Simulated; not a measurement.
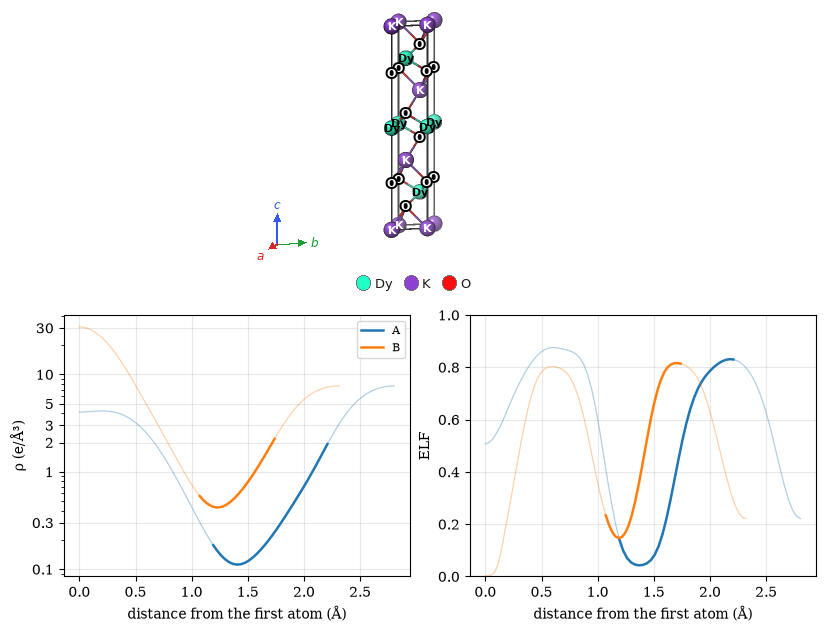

The picture shows: KDyO$_{2}$. Valence charge density (pseudo) and electron localisation function along straight lines between neighbouring atoms. Thin, pale parts lie inside the atomic spheres. The structure is drawn too.

Space group R-3m; a structure from a database of computed crystals, not necessarily the ambient phase; the SCF solution may not be the lowest one; no Hubbard U on the f states and no spin–orbit coupling; the program warned that an open shell was started evenly filled; spin-polarised.

Computed with an electronic-structure code, Kohn-Sham DFT of a periodic cell, PBE, built-in PAW.

Core electrons are frozen (PAW), and the valence fields are smoothed inside the atomic spheres.

The calculation's input:

```
crystal:
  lattice:
    - [1.7372069861, 1.0029769211, 6.2438400451]
    - [-1.7372069861, 1.0029769211, 6.2438400451]
    - [0.0, -2.0059538421, 6.2438400451]
  atoms:
    - { symbol: Dy, position: [0.5, 0.5, 0.5], spin: 5.0 }
    - { symbol: K, position: [0.0, 0.0, 0.0] }
    - { symbol: O, position: [0.77133027, 0.77133027, 0.77133027] }
    - { symbol: O, position: [0.22866973, 0.22866973, 0.22866973] }
hamiltonian:
  xc: pbe
  pseudopotentials: { kind: paw }
magnetization:
  spin_polarized: true
kpoints:
  mp_grid: { grid: [9, 9, 9] }
scf:
  occupations: { method: fermi_dirac, width: 0.05 }
output:
  forces: true
  stress: true
  eigenvalues: true
  write_density: true
  write_potential: true
  elf: true
  volumetric_format: npy
```

Run with:

```sh
dft run input.yaml --threads 2 --pin off --max-ram 5120MiB --backend cpu --events-out ev --progress --plain --runs-dir out
```

Below, planes, directions and counts refer to the conventional cell (a = 3.47 Å, b = 3.47 Å, c = 18.73 Å, α = 90.00°, β = 90.00°, γ = 120.00°).

Question: Which curve belongs to which contact (Dy–O and K–O)? The first atom named is at distance zero.

Answer: Curve A: K–O (2.80 Å): ρ is about 0.11 e/Å³ halfway; the ELF is about 0.05 at the midpoint: no localised pair shows between them. Curve B: Dy–O (2.32 Å): ρ is about 0.46 e/Å³ halfway; the ELF peaks at about 0.80 in the valence shell of O, 0.6 Å from its nucleus, and drops to about 0.15 between the two atoms: no shared electron pair shows on this line.

Run time: the PBE single point behind this (4 atoms in its input) took 32 s of wall time on 2 threads of Arm Neoverse V2, with a peak memory of 0.57 GiB. The host was shared, so the time is rough. The program was a development build.
